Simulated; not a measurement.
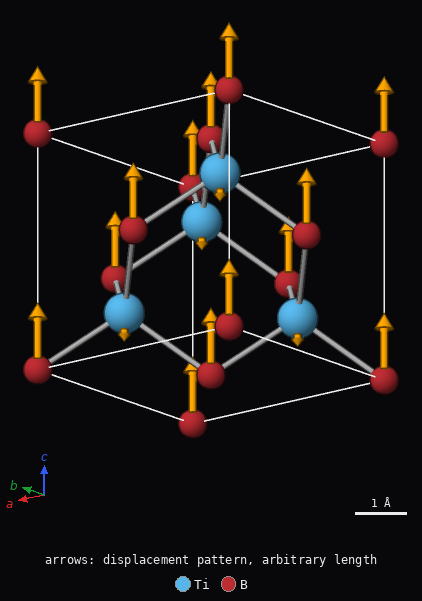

The lowest optical mode of crystalline TiB, space group F-43m (No. 216), at the zone centre. Displacements are drawn as orange arrows; their common scale and sign are arbitrary. A ball-and-stick model of the conventional cell (4 times the calculation's cell), seen from a free direction. Lengths and directions refer to the drawn axes.

The calculation used an electronic-structure code, DFT PBEsol, scalar-relativistic, plane waves, PAW.

Input
```yaml
crystal:
  lattice:
    - [0.0, 2.4568284199, 2.4568284199]
    - [2.4568284199, 0.0, 2.4568284199]
    - [2.4568284199, 2.4568284199, 0.0]
  atoms:
    - { symbol: Ti, position: [0.75, 0.75, 0.75] }
    - { symbol: B, position: [0.0, 0.0, 0.0] }
basis:
  ecutwfc: 420
kpoints:
  mp_grid: { grid: [14, 14, 14] }
hamiltonian:
  xc: pbesol
scf:
  occupations: { method: fermi_dirac, width: 0.15 }
output:
  eigenvalues: true
phonons:
  method: dfpt
  eigenvectors: true
```

Launched with:
```bash
dft run input.yaml --threads 1 --pin off --max-ram 3072MiB --backend cpu --events-out ev --progress --plain --runs-dir out
```

The frequencies depend somewhat on the k-mesh and the smearing.

Is this crystal at a minimum with respect to the drawn distortion?

Answer. Yes: this softest mode has a real frequency, and so have all others here. That speaks for this wave vector alone: the rest of the zone isn't judged here. This is the T₂ mode (triply degenerate; one member of the set is drawn) at 532 cm⁻¹, the only optical level, infrared- and Raman-active by symmetry. The B sublattice moves against the Ti sublattice, along c; the kinetic energy is shared as B 82 %, Ti 18 %. In this calculation the crystal has no gap, so free carriers would screen its infrared response.

Run time: a run of the PBEsol phonon calculation behind this took 19 s of wall time on one thread of Arm Neoverse V2, with a peak memory of 0.56 GiB. The host was shared with other jobs. The program was a development build.
